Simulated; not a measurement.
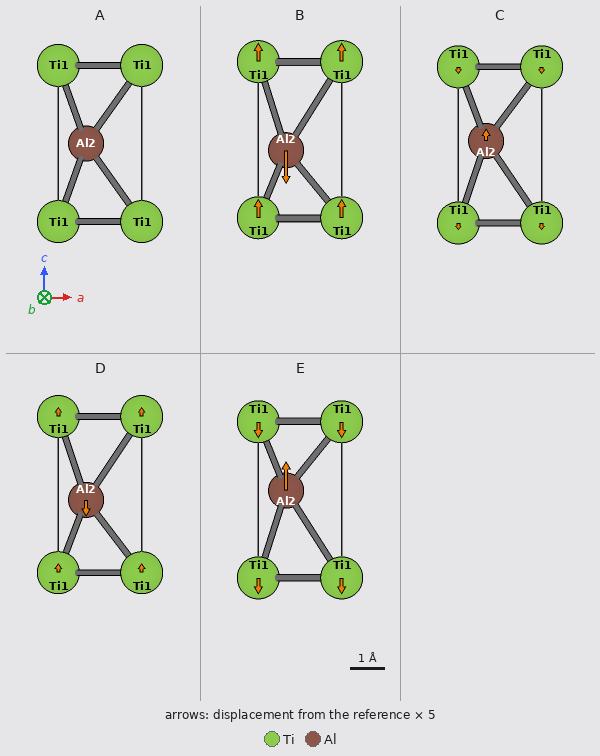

A scan of a crystal of TiAl (P-6m2): a normal mode at the zone centre is frozen in with the cell fixed, the amplitude being the largest displacement of an atom. A ball-and-stick model of the cell of the calculation, seen along the b axis. Orange arrows: displacements from the reference.

Method: DFT PBEsol, scalar-relativistic, plane waves, PAW. (plane-wave cutoff 420 eV; k-point mesh 24 × 24 × 14; occupations gaussian; smearing width 0.15 eV; no spin polarisation). Energies (free energies at the smearing named) are counted from the relaxed crystal.

Q: Order these geometries by energy, lowest first.

A: Lowest first: A (the amplitude 0.00 Å, 0 meV/cell), C (the amplitude 0.075 Å, 51 meV/cell), D (the amplitude −0.10 Å, 92 meV/cell), E (the amplitude 0.175 Å, 287 meV/cell), B (the amplitude −0.20 Å, 378 meV/cell). Over the whole scan: the harmonic wavenumber of the mode is 342 cm⁻¹, a stable vibration. The lowest computed point lies at the amplitude 0.00 Å (0 meV/cell). The well is symmetric. At the highest point the shortest interatomic distance is 2.59 Å, against 2.83 Å in the reference. The distortion takes the space group from P-6m2 to P3m1.

Wall time of the runs, where recorded: PBEsol single point (9 runs, 2 atoms), 5.9 to 13 s each on 1 to 2 threads; PBEsol phonon run, 48 s on 2 threads. They ran on Arm Neoverse V2 or Intel Xeon 6975P-C (Granite Rapids). The times give a sense of scale, and aren't a controlled comparison. The hosts were shared, and the program was a development build.
